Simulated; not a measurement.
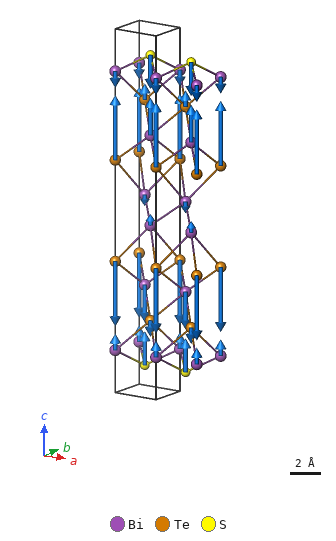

This is a relaxation of crystalline Bi3Te2S (built on the database_164 type). The starting structure is drawn; blue arrows show the displacements (the part carried along by the change of the cell is left out), 30 times their true length.

The picture is a ball-and-stick view of the cell of the calculation, repeated 2 × 1 × 1 with one cell outlined, seen slightly off an axis.

Case: structure listed in a database for this formula (P-3m1, No. 164).

Level of theory: DFT PBE, scalar-relativistic, plane waves, PAW.

The input:
```yaml
crystal:
  lattice:
    - [4.3785804222, 0.0, 0.0]
    - [-2.1892902111, 3.7919618781, 0.0]
    - [0.0, 0.0, 24.587575]
  atoms:
    - { symbol: Bi, position: [0.0, 0.0, 0.883407] }
    - { symbol: Bi, position: [0.0, 0.0, 0.116593] }
    - { symbol: Bi, position: [0.66666667, 0.33333333, 0.712531] }
    - { symbol: Bi, position: [0.33333333, 0.66666667, 0.287469] }
    - { symbol: Bi, position: [0.33333333, 0.66666667, 0.53519] }
    - { symbol: Bi, position: [0.66666667, 0.33333333, 0.46481] }
    - { symbol: Te, position: [0.33333333, 0.66666667, 0.796613] }
    - { symbol: Te, position: [0.66666667, 0.33333333, 0.203387] }
    - { symbol: Te, position: [0.0, 0.0, 0.639261] }
    - { symbol: Te, position: [0.0, 0.0, 0.360739] }
    - { symbol: S, position: [0.66666667, 0.33333333, 0.933302] }
    - { symbol: S, position: [0.33333333, 0.66666667, 0.066698] }
basis:
  ecutwfc: 420
kpoints:
  mp_grid: { grid: [12, 12, 2] }
hamiltonian:
  xc: pbe
scf:
  occupations: { method: gaussian, width: 0.01 }
output:
  forces: true
  stress: true
  eigenvalues: true
relax:
  adjacent_minimum: "off"
  f_tol: 0.01
  max_steps: 80
  cell: { stress_tol: 0.05 }
```

Launched with:
```bash
dft run input.yaml --threads 1 --pin off --max-ram 2560MiB --backend cpu --events-out ev --progress --plain --runs-dir out
```

**Describe the change and its energy.**

The largest moves relative to the cell, 0.15 Å, are those of Te9 and Te10. Te9 goes along +c. By element the largest moves are Te 0.15 Å, Bi 0.09 Å, S 0.08 Å. The volume changes by +1.9 %, with a = b 4.379 → 4.362 Å (−0.4 %), c 24.588 → 25.243 Å (+2.7 %). Some distances before and after: Bi5–Te9 3.597 → 3.766 Å, Bi1–Te7 3.308 → 3.290 Å, Bi3–Te9 3.104 → 3.089 Å, Bi1–S11 2.810 → 2.799 Å. The space group stays P-3m1 (No. 164). The energy falls by 2.3 meV per atom in 7 accepted moves (8 points after the start). Largest force component: 0.16 eV/Å at the start, 0.0028 eV/Å at the end. The pressure goes from −0.17 to 0.00 GPa. The SCF was repeated once at an unchanged geometry on a basis and grid sized afresh for the cell, which shifted the energy by 0.1 meV per atom at most.

Time and hardware: the PBE cell relaxation behind this (12 atoms in its input) took 16 min (wall time) on one thread of Arm Neoverse V2, with a peak memory of 1.3 GiB. The host was shared, and the program was a development build.
